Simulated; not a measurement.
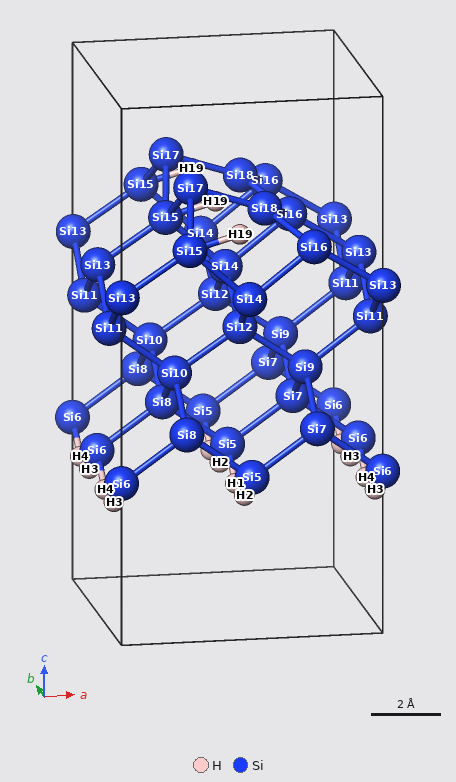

Fig. 1: The input geometry (ball-and-stick view of the 1 × 2 repeat of the cell, with the vacuum cut short, seen slightly off an axis; atoms are numbered from 1 in the order of the input). An atom can appear more than once, as a periodic image.

# Si14H5: geometry relaxation (part 1 of 4)

The run: geometry relaxation of Si14H5 (slab, 19 atoms in the cell). Method and program: DFT PBE, scalar-relativistic, plane waves, PAW, spin-polarised.

The structure derives from an entry of the Crystallography Open Database. The input holds or restrains some coordinates. Forces given for the steps count only the free coordinates. Figures and captions count atoms from 1; the log counts them from 0 in places.

Output:
```
Engine: dft, x86_64-unknown-linux-gnu
Pseudopotentials: kind: paw
Pseudopotential: H, paw, valence charge 1, recommended cutoff 420 eV (normal), H.paw
Pseudopotential: Si, paw, valence charge 4, recommended cutoff 420 eV (normal), Si.paw
Functional definition: PBE
  parameter kappa = 0.804
  parameter beta = 0.06672455060314922
  exchange = pbe_x(kappa = kappa, mu = beta*pi^2/3)
  correlation = pbe_c(beta = beta)
Crystal: 19 atoms, lattice volume = 842.618 Å³
Basis set: ecut = 420 eV, 16503 PW (Γ), exchange–correlation on 108×54×384 points (8 copies of the dense FFT grid, shifted against one another)
Bands: 50, of which v1, the nominal top of the filled ones, is band 31 counted from 1 (30 counted from 0)
Symmetry: 2 space group operations
k-points: 12 of 28 (time reversal used)
Non-local potential: H, projectors of the file, l = 0: 2, l = 1: 1
Non-local potential: Si, projectors of the file, l = 0: 2, l = 1: 2, l = 2: 2
PAW form: soft (Blöchl's): semilocal exchange-correlation on the pseudo side does not see the compensation charge
PAW one-centre angular grid: H, 110 points (default); XC on 64 Gauss nodes
PAW one-centre angular grid: Si, 110 points (default); XC on 64 Gauss nodes
Initial density: superposition of atomic densities (neutral atoms: chi_scale 0, normalization atom)
Starting moments: Σ|m| = 1 μB on 1 of 19 sites
Initial wavefunctions: pseudopotential atomic-orbital guess
Functional: x = pbe(κ = 0.804, μ = 0.2195149727645171), c = pbe(β = 0.06672455060314922)
SCF iter   1: F=—  HF=-8977.811823 eV  |F-HF|=—  |Δ(HF+E_count)|=         —  Δρ=1.80e-2 (↑1.67e-2 ↓1.80e-2)  dr2=1.08e1  dr2_m=1.33e-1  M=0.613 μB ∫|m|=0.644 μB  β_m=0.30  ethr=3.10e-3  p=0.000 e·Å  D=3.60e-8 V/Å  ΔV_dip=-0.00 eV  dr2_dipole=1.30e-1  V_vac-E_F(+/−)=6.48/6.48 eV  ⟨swp⟩=9.0  Hψ=7448  notcnv=0  defer=65
efield: sawtooth ramp at fractional position 0.9142 (placed from the atoms, in the widest stretch of the axis that holds none; the zero of the levels goes with the place), width 0.1000; the density the first Hamiltonian is built on has a dipole p = 0.000 e·Å; the dipole correction subtracts the counter field D = 3.60e-8 V/Å, which shifts the + side's vacuum level by -0.00 eV against the − side's; the planar-averaged density in the ramp window peaks in size at 4.8e-7 e/Å³
preconditioner: auto → Resta (q_TF=auto, 1.761 Å⁻¹)  ε∞=2.4  [insulator: Δε(μ)=0.057 eV  Ē_g=8.507 eV  σ=0.050 eV  W_gap=0.57  n_scr=72 (ndim 8)  ℏωp=10.0 eV  f_vac=0.552  D(μ)=1.62/eV (n_scr^D=4)  ε∞_Penn≈2.4  vacuum switching on, ρ_ref=5.2e-3 e/Å³]
spin=Collinear: Resta preconditioning applied to the charge; magnetization (m = ρ↑ − ρ↓) channel mixes plain (no charge-response kernel on spin).
SCF iter   2: F=—  HF=-8976.352545 eV  |F-HF|=—  |Δ(HF+E_count)|=    1.46e0  Δρ=1.25e-2 (↑1.15e-2 ↓1.25e-2)  dr2=4.56e0  dr2_m=1.01e-1  M=0.571 μB ∫|m|=0.591 μB  β_m=0.30  ethr=3.10e-3  p=0.134 e·Å  D=2.88e-2 V/Å  ΔV_dip=-0.81 eV  dr2_dipole=6.02e-2  V_vac-E_F(+/−)=5.54/6.35 eV  ⟨swp⟩=3.4  Hψ=2289  notcnv=0  defer=314  κ⁻¹=1.0e0(r=1)
SCF iter   3: F=—  HF=-8975.525080 eV  |F-HF|=—  |Δ(HF+E_count)|=   8.27e-1  Δρ=6.51e-3 (↑6.17e-3 ↓6.51e-3)  dr2=1.54e0  dr2_m=6.82e-2  M=0.569 μB ∫|m|=0.582 μB  β_m=0.30  ethr=3.10e-3  p=-0.044 e·Å  D=-9.35e-3 V/Å  ΔV_dip=0.26 eV  dr2_dipole=1.29e-1  V_vac-E_F(+/−)=5.22/4.96 eV  ⟨swp⟩=3.4  Hψ=1790  notcnv=0  defer=314  κ⁻¹=8.8e-1(r=2)
SCF iter   4: F=—  HF=-8975.316129 eV  |F-HF|=—  |Δ(HF+E_count)|=   2.09e-1  Δρ=3.45e-3 (↑3.45e-3 ↓3.08e-3)  dr2=2.27e-1  dr2_m=4.78e-2  M=0.523 μB ∫|m|=0.532 μB  β_m=0.30  ethr=2.53e-3  p=0.030 e·Å  D=6.48e-3 V/Å  ΔV_dip=-0.18 eV  dr2_dipole=2.51e-2  V_vac-E_F(+/−)=4.70/4.88 eV  ⟨swp⟩=1.5  Hψ=1415  notcnv=0  defer=311  κ⁻¹=3.7e-2(r=3)
SCF iter   5: F=—  HF=-8975.323334 eV  |F-HF|=—  |Δ(HF+E_count)|=   7.20e-3  Δρ=2.07e-3 (↑1.95e-3 ↓2.07e-3)  dr2=2.54e-2  dr2_m=2.73e-2  M=0.549 μB ∫|m|=0.557 μB  β_m=0.30  ethr=3.73e-4  p=-0.054 e·Å  D=-1.16e-2 V/Å  ΔV_dip=0.33 eV  dr2_dipole=1.72e-4  V_vac-E_F(+/−)=4.72/4.39 eV  ⟨swp⟩=2.9  Hψ=1619  notcnv=0  defer=313  κ⁻¹=5.2e-3(r=4)
SCF iter   6: F=—  HF=-8975.346557 eV  |F-HF|=—  |Δ(HF+E_count)|=   2.32e-2  Δρ=1.64e-3 (↑1.64e-3 ↓1.56e-3)  dr2=7.82e-3  dr2_m=1.78e-2  M=0.528 μB ∫|m|=0.535 μB  β_m=0.30  ethr=4.17e-5  p=-0.057 e·Å  D=-1.23e-2 V/Å  ΔV_dip=0.35 eV  dr2_dipole=4.76e-4  V_vac-E_F(+/−)=4.66/4.31 eV  ⟨swp⟩=2.0  Hψ=1624  notcnv=0  defer=313  κ⁻¹=9.3e-4(r=5)
SCF iter   7: F=—  HF=-8975.361706 eV  |F-HF|=—  |Δ(HF+E_count)|=   1.51e-2  Δρ=1.28e-3 (↑1.17e-3 ↓1.28e-3)  dr2=1.58e-3  dr2_m=1.13e-2  M=0.507 μB ∫|m|=0.515 μB  β_m=0.30  ethr=1.28e-5  p=-0.073 e·Å  D=-1.56e-2 V/Å  ΔV_dip=0.44 eV  dr2_dipole=1.55e-5  V_vac-E_F(+/−)=4.67/4.23 eV  ⟨swp⟩=2.1  Hψ=1936  notcnv=0  defer=313  κ⁻¹=1.8e-4(r=6)
SCF iter   8: F=—  HF=-8975.370074 eV  |F-HF|=—  |Δ(HF+E_count)|=   8.37e-3  Δρ=1.01e-3 (↑9.73e-4 ↓1.01e-3)  dr2=3.13e-4  dr2_m=7.56e-3  M=0.482 μB ∫|m|=0.490 μB  β_m=1.20  ethr=2.59e-6  p=-0.075 e·Å  D=-1.61e-2 V/Å  ΔV_dip=0.45 eV  dr2_dipole=7.81e-6  V_vac-E_F(+/−)=4.66/4.20 eV  ⟨swp⟩=2.0  Hψ=1636  notcnv=0  defer=313
Mixer restart at iter 8: flushing history
spin-set hold released at iteration 8 (site moments contracting): the magnetisation degrees of freedom join the quasi-Newton model from the next iteration; the mixer history was flushed
SCF iter   9: F=—  HF=-8975.383390 eV  |F-HF|=—  |Δ(HF+E_count)|=   1.33e-2  Δρ=3.52e-4 (↑3.45e-4 ↓3.52e-4)  dr2=4.19e-4  dr2_m=8.72e-4  M=0.374 μB ∫|m|=0.384 μB  β_m=1.20  ethr=5.13e-7  p=-0.074 e·Å  D=-1.59e-2 V/Å  ΔV_dip=0.45 eV  dr2_dipole=8.17e-6  V_vac-E_F(+/−)=4.65/4.20 eV  ⟨swp⟩=3.6  Hψ=2441  notcnv=0  defer=313  κ⁻¹=1.0e0(r=1)
density mixer auto → broyden: no gap read (density of states about μ 0.36 of a free-electron gas's, 72 screened modes)
SCF iter  10: F=—  HF=-8975.386298 eV  |F-HF|=—  |Δ(HF+E_count)|=   2.91e-3  Δρ=2.00e-4 (↑2.00e-4 ↓1.78e-4)  dr2=8.82e-4  dr2_m=2.11e-4  M=0.273 μB ∫|m|=0.281 μB  β_m=1.20  ethr=5.13e-7  p=-0.076 e·Å  D=-1.62e-2 V/Å  ΔV_dip=0.46 eV  dr2_dipole=7.44e-5  V_vac-E_F(+/−)=4.66/4.20 eV  ⟨swp⟩=3.0  Hψ=2311  notcnv=0  defer=313  κ⁻¹=1.8e-1(r=2)
SCF iter  11: F=—  HF=-8975.386710 eV  |F-HF|=—  |Δ(HF+E_count)|=   4.12e-4  Δρ=1.66e-4 (↑1.66e-4 ↓1.50e-4)  dr2=5.19e-4  dr2_m=1.40e-4  M=0.253 μB ∫|m|=0.259 μB  β_m=1.20  ethr=5.13e-7  p=-0.074 e·Å  D=-1.59e-2 V/Å  ΔV_dip=0.45 eV  dr2_dipole=6.45e-6  V_vac-E_F(+/−)=4.65/4.20 eV  ⟨swp⟩=2.0  Hψ=1696  notcnv=0  defer=313  κ⁻¹=1.1e-2(r=3)
SCF iter  12: F=—  HF=-8975.387760 eV  |F-HF|=—  |Δ(HF+E_count)|=   1.05e-3  Δρ=7.64e-5 (↑7.64e-5 ↓7.05e-5)  dr2=1.51e-4  dr2_m=2.11e-5  M=0.174 μB ∫|m|=0.177 μB  β_m=1.20  ethr=5.13e-7  p=-0.074 e·Å  D=-1.59e-2 V/Å  ΔV_dip=0.45 eV  dr2_dipole=5.59e-6  V_vac-E_F(+/−)=4.65/4.20 eV  ⟨swp⟩=2.8  Hψ=1836  notcnv=0  defer=313  κ⁻¹=7.3e-3(r=4)
SCF iter  13: F=—  HF=-8975.388035 eV  |F-HF|=—  |Δ(HF+E_count)|=   2.75e-4  Δρ=4.13e-5 (↑4.13e-5 ↓3.74e-5)  dr2=3.39e-5  dr2_m=5.82e-6  M=0.136 μB ∫|m|=0.138 μB  β_m=1.20  ethr=2.47e-7  p=-0.074 e·Å  D=-1.58e-2 V/Å  ΔV_dip=0.45 eV  dr2_dipole=8.56e-9  V_vac-E_F(+/−)=4.65/4.21 eV  ⟨swp⟩=2.1  Hψ=1685  notcnv=0  defer=313  κ⁻¹=4.5e-3(r=5)
SCF iter  14: F=—  HF=-8975.388149 eV  |F-HF|=—  |Δ(HF+E_count)|=   1.14e-4  Δρ=2.15e-5 (↑2.15e-5 ↓1.76e-5)  dr2=6.26e-6  dr2_m=1.96e-6  M=0.104 μB ∫|m|=0.106 μB  β_m=1.20  ethr=3.69e-8  p=-0.074 e·Å  D=-1.58e-2 V/Å  ΔV_dip=0.45 eV  dr2_dipole=2.58e-7  V_vac-E_F(+/−)=4.65/4.20 eV  ⟨swp⟩=30.0  Hψ=16631  notcnv=0  κ⁻¹=6.0e-4(r=6)
SCF iter  15: F=—  HF=-8975.388178 eV  |F-HF|=—  |Δ(HF+E_count)|=   2.97e-5  Δρ=1.17e-5 (↑1.17e-5 ↓1.15e-5)  dr2=1.20e-6  dr2_m=8.38e-7  M=0.082 μB ∫|m|=0.083 μB  β_m=1.20  ethr=1.03e-8  p=-0.073 e·Å  D=-1.58e-2 V/Å  ΔV_dip=0.44 eV  dr2_dipole=8.53e-9  V_vac-E_F(+/−)=4.65/4.20 eV  ⟨swp⟩=17.3  Hψ=11822  notcnv=0  κ⁻¹=1.2e-4(r=7)
SCF iter  16: F=—  HF=-8975.388188 eV  |F-HF|=—  |Δ(HF+E_count)|=   9.60e-6  Δρ=8.30e-6 (↑8.30e-6 ↓7.82e-6)  dr2=3.27e-7  dr2_m=4.51e-7  M=0.066 μB ∫|m|=0.067 μB  β_m=1.20  ethr=1.98e-9  p=-0.073 e·Å  D=-1.58e-2 V/Å  ΔV_dip=0.44 eV  dr2_dipole=2.08e-8  V_vac-E_F(+/−)=4.65/4.20 eV  ⟨swp⟩=16.1  Hψ=10853  notcnv=0  κ⁻¹=2.7e-5(r=8)
SCF iter  17: F=—  HF=-8975.388193 eV  |F-HF|=—  |Δ(HF+E_count)|=   4.82e-6  Δρ=6.44e-6 (↑5.99e-6 ↓6.44e-6)  dr2=1.46e-7  dr2_m=2.69e-7  M=0.056 μB ∫|m|=0.057 μB  β_m=1.20  ethr=5.36e-10  p=-0.073 e·Å  D=-1.58e-2 V/Å  ΔV_dip=0.44 eV  dr2_dipole=1.71e-9  V_vac-E_F(+/−)=4.65/4.20 eV  ⟨swp⟩=15.0  Hψ=10371  notcnv=0  κ⁻¹=4.8e-5(r=8)
SCF iter  18: F=—  HF=-8975.388198 eV  |F-HF|=—  |Δ(HF+E_count)|=   5.06e-6  Δρ=4.23e-6 (↑3.90e-6 ↓4.23e-6)  dr2=8.05e-8  dr2_m=1.17e-7  M=0.041 μB ∫|m|=0.041 μB  β_m=1.20  ethr=2.39e-10  p=-0.073 e·Å  D=-1.58e-2 V/Å  ΔV_dip=0.44 eV  dr2_dipole=1.57e-9  V_vac-E_F(+/−)=4.65/4.20 eV  ⟨swp⟩=15.7  Hψ=10712  notcnv=0  κ⁻¹=3.1e-5(r=8)
SCF iter  19: F=—  HF=-8975.388201 eV  |F-HF|=—  |Δ(HF+E_count)|=   2.88e-6  Δρ=2.72e-6 (↑2.49e-6 ↓2.72e-6)  dr2=8.35e-8  dr2_m=4.53e-8  M=0.028 μB ∫|m|=0.028 μB  β_m=1.20  ethr=1.32e-10  p=-0.073 e·Å  D=-1.57e-2 V/Å  ΔV_dip=0.44 eV  dr2_dipole=3.53e-9  V_vac-E_F(+/−)=4.65/4.20 eV  ⟨swp⟩=15.2  Hψ=10557  notcnv=0  κ⁻¹=1.6e-5(r=8)
SCF iter  20: F=-8975.388202 eV  HF=-8975.388202 eV  |F-HF|=8.33e-8  |Δ(HF+E_count)|=   1.59e-6  Δρ=1.44e-6 (↑1.44e-6 ↓1.37e-6)  dr2=1.70e-8  dr2_m=1.30e-8  M=0.016 μB ∫|m|=0.016 μB  ethr=1.32e-10  p=-0.073 e·Å  D=-1.57e-2 V/Å  ΔV_dip=0.44 eV  dr2_dipole=6.05e-10  V_vac-E_F(+/−)=4.65/4.20 eV  ⟨swp⟩=15.2  Hψ=10432  notcnv=0
WARN: the starting moments were not kept: the SCF closed with an absolute magnetisation of 1.5e-2 μB, where they sum to 1 μB in size (1 site). That is at most 0.1 of that sum. Measured as dr2_m measures the in/out step, that magnetisation stands 1.2e-5 eV from none, at or under the dr2_threshold of 2.3e-5 eV: it is no larger than a step whose dr2_m would equal this threshold. The system may hold no moment; this SCF shows only that its start led to no more than that. To try another start: raise the starting moments (crystal.atoms[].spin, magnetization.per_species, magnetization.initial_magnetization, or on a non-collinear deck that types none of these the spinor_matrix: blocks that start its atoms; where the total moment is fixed, keep their sum and leave initial_magnetization as it is; typed ones take the place of any that the run laid by itself, positive ones on a crystal's lanthanoids without a Hubbard term where scf.initial_density.shell_occupations: [] is typed) or, if the notice of its spin-set hold's release reads "site moments contracting" or "site moments show no strong build", lengthen the hold (scf.mixing.spin_hold: { on: { confirm: 4 } }). Each may lead to a state that holds a moment. A second SCF, from the converged charge density, with the starting moments and any scf.initial_density.shell_occupations laid on it anew, would have followed, and was not run: the deck does not ask for one (magnetization.retry_lost_moments is false, the default). To let it run, set magnetization.retry_lost_moments: true and run the deck again, where that key's refused combinations let it; where memory then withholds it, that run's warning says so.
SCF 1 converged in 20 iterations: F = -8975.388202 eV  dr2 = 1.70e-8
  greatest PAW one-centre occupation: 0.688 electrons in one spin orbital (limit 2), on the Si atom at site 16 (counted from 0), in its partial waves of l = 0
relax step   1: F+E_penalty+E_count = -8975.38820249 eV  Δ(F+E_penalty+E_count) = +0.000e0 eV  max|allowed force component| = 1.304e0 eV/Å  Δτ_max = 0.0000 Å  (20 SCF iters, dr2 threshold 2.25e-5 eV, accepted)
Initial density: handed on by an earlier stage of this run
Starting moments: Σ|m| = 1 μB on 1 of 19 sites; this step starts from the density that it was given
Initial wavefunctions: those handed on with the density
iter 1 solved again at ethr=1.11e-4 eV; its pass at ethr=3.10e-3 eV (dr2=6.79e-2 eV) is discarded
```

Cost: the PBE relaxation behind this (19 atoms in its input) took 29 min (wall time) on 2 threads of Intel Xeon Platinum 8259CL (Skylake/Cascade Lake), with a peak memory of 1.7 GiB. Launch command: `dft run input.yaml --threads 2 --pin off --max-ram 5120MiB --backend cpu --events-out ev --progress --plain --runs-dir out`. The host was shared, and the program was a development build.
